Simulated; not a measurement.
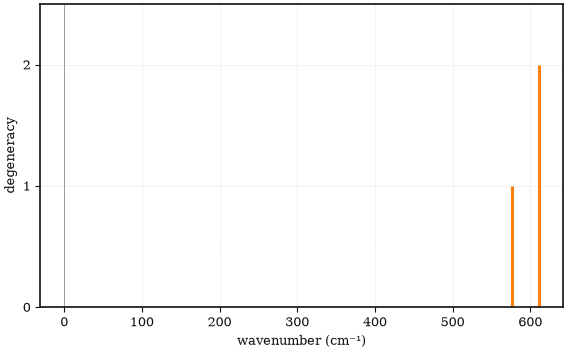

The picture above shows the zone-centre optical phonon frequencies (the three acoustic modes are left out) for WC, space group P-6m2 (No. 187).

Starting cell:
```
W C
1.0
     2.91467    0.00000    0.00000
    -1.45734    2.52418    0.00000
     0.00000    0.00000    2.83986
W C
1 1
Direct
  0.00000 0.00000 0.00000
  0.66667 0.33333 0.50000
```

Computed with an electronic-structure code: harmonic phonon frequencies at the zone centre with atoms at rest in the given cell, without the long-range term of polar modes, the three translations left out, imaginary frequencies are negative; plane waves with PAW datasets, Γ-centred k mesh. Level: PBE, no spin polarisation.

wave cutoff 420 eV; k mesh 18×18×14; occupations Fermi–Dirac; smearing width 0.15 eV; pressure 3 GPa; phonon method linear response.

Are there unstable modes?

No frequency is imaginary, so the structure is stable to these displacements (zone-boundary modes weren't tested here).

Where does the highest mode lie?

The highest mode lies at 611.2 cm⁻¹.

Limits of the calculation: metal sensitive to the k mesh.

The computed values:

```csv
frequency (cm⁻¹)
575.9
611.2
611.2
```

Run time: the PBE phonon run behind this needed 1.9 min on one thread of AMD EPYC 7R43 (Zen 3), with a peak memory of 0.88 GiB. Launch command: `dft run input.yaml --threads 1 --pin off --max-ram 3072MiB --backend cpu --events-out ev --progress --plain --runs-dir out`. The host was shared with other jobs. The program was a development build.
